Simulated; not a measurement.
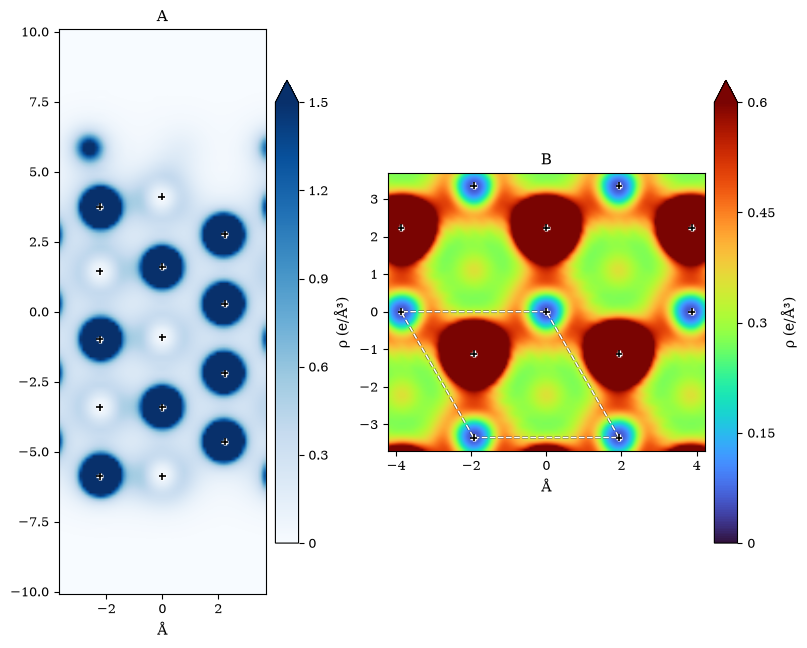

The valence charge density (pseudo) of 2 systems, each on a plane through atoms (crosses mark nuclei in the plane).

Level of theory: DFT PBEsol, scalar-relativistic, plane waves, PAW.

System 1: CuSi₅Ni₉ (slab), the (110) plane of the calculation cell, a cut from vacuum to vacuum. Relaxed with some atoms held in place (force components of up to 1.2 eV/Å remain on those); computed without spin polarisation.

```yaml
crystal:
  lattice:
    - [3.86846, 0.00000, 0.00000]
    - [-1.93423, 3.35019, 0.00000]
    - [0.00000, 0.00000, 28.83397]
  atoms:
    - { symbol: Si, position: [0.66667, 0.33333, 0.29479] }
    - { symbol: Ni, position: [0.33333, 0.66667, 0.29479] }
    - { symbol: Ni, position: [0.00000, 0.00000, 0.33742] }
    - { symbol: Si, position: [0.33333, 0.66667, 0.38005] }
    - { symbol: Ni, position: [0.66667, 0.33333, 0.38005] }
    - { symbol: Ni, position: [0.00000, 0.00000, 0.42269] }
    - { symbol: Si, position: [0.66627, 0.33314, 0.46699] }
    - { symbol: Ni, position: [0.33314, 0.66657, 0.46461] }
    - { symbol: Ni, position: [0.99873, 0.99937, 0.50863] }
    - { symbol: Si, position: [0.32956, 0.66478, 0.54870] }
    - { symbol: Ni, position: [0.66285, 0.33142, 0.55414] }
    - { symbol: Ni, position: [0.99465, 0.99732, 0.59460] }
    - { symbol: Si, position: [0.65114, 0.32557, 0.64117] }
    - { symbol: Ni, position: [0.33089, 0.66544, 0.62867] }
    - { symbol: Cu, position: [0.09189, 0.54594, 0.70274] }
```

System 2: SiNi₂, the (001) plane of the conventional cell. Space group P6₃/mmc; computed without spin polarisation.

```cif
data_structure
_symmetry_space_group_name_H-M 'P 1'
_symmetry_Int_Tables_number 1
_cell_length_a 3.8685
_cell_length_b 3.8685
_cell_length_c 4.9170
_cell_angle_alpha 90.000
_cell_angle_beta 90.000
_cell_angle_gamma 120.000
_cell_volume 63.72
loop_
_atom_site_label
_atom_site_type_symbol
_atom_site_fract_x
_atom_site_fract_y
_atom_site_fract_z
_atom_site_occupancy
Si1 Si 0.33333 0.66667 0.75000 1
Si2 Si 0.66667 0.33333 0.25000 1
Ni1 Ni 0.00000 0.00000 0.00000 1
Ni2 Ni 0.00000 0.00000 0.50000 1
Ni3 Ni 0.33333 0.66667 0.25000 1
Ni4 Ni 0.66667 0.33333 0.75000 1
```

**Match each panel to its system.**

Panel A is system 1, CuSi₅Ni₉: the plane holds Si and Ni. Si–Ni (2.23 Å): the density is about 0.55 e/Å³ at the midpoint. Panel B is system 2, SiNi₂: the plane holds Si and Ni. Si–Ni (2.23 Å): ρ is about 0.54 e/Å³ halfway.

Wall times: PBEsol cell relaxation (6 atoms), 70 s on one thread of Arm Neoverse V2; PBEsol relaxation (15 atoms), 4.8 min on 4 threads of Intel Xeon 6975P-C (Granite Rapids). Launch command of the longer: `dft run input.yaml --threads 4 --pin off --max-ram 10240MiB --backend cpu --events-out ev --progress --plain --runs-dir out`. The times give a sense of scale, and aren't a controlled comparison. The hosts were shared, so the times are rough. The program was a development build.
